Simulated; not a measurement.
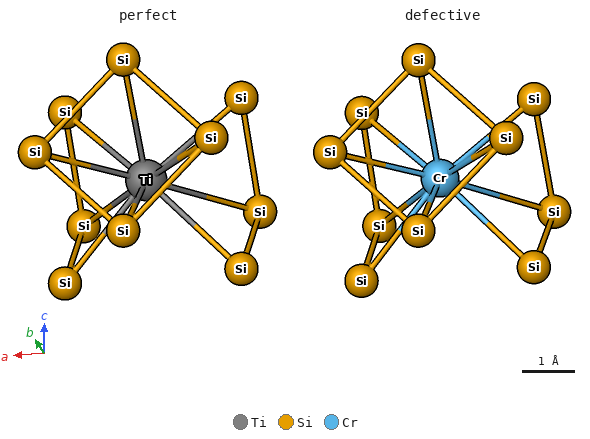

Left: perfect TiSi$_{2}$. Right: the same region with one point defect, after relaxing the atoms in a supercell of 30 sites. The picture is a ball-and-stick view of the atoms within 3.3 Å of one point, seen from a free direction.

These are results of an electronic-structure code, DFT PBE, scalar-relativistic, plane waves, PAW, not measurements. Settings: plane-wave cutoff 420 eV; k-point mesh 4 × 4 × 3; occupations gaussian; smearing width 0.1 eV; mesh shifted by (0.5, 0.5, 0); collinear spin. The cell is small and the k-mesh coarse, so the numbers are rough. The axes drawn are those of the host's conventional cell.

Question: Which defect is it?

Answer: A titanium atom is replaced by chromium.

The charge state of the cell is 0.

Question: What does the relaxation do around it?

Answer: In the host the Ti atom has 10 Si at 2.59 to 2.83 Å; the Cr atom ends with 10 Si at 2.55 to 2.90 Å. Of the host's atoms, a silicon atom moves furthest from its site, by 0.07 Å. The Cr atom itself moves about 0.12 Å from where it was put, the exact value depending on how a shift of the host is counted. Relaxing the atoms from the host's sites lowers the energy by 0.12 eV. At a tolerance of 0.02 Å the relaxed supercell has space group C2.

Wall time of the runs with 30 atoms in the input, where recorded: PBE single point, 11 s; PBE relaxation, 4.2 min. They ran on 4 threads of Intel Xeon 6975P-C (Granite Rapids). The times give a sense of scale, and aren't a controlled comparison. The machines were shared, so the times are rough. The program was a development build.
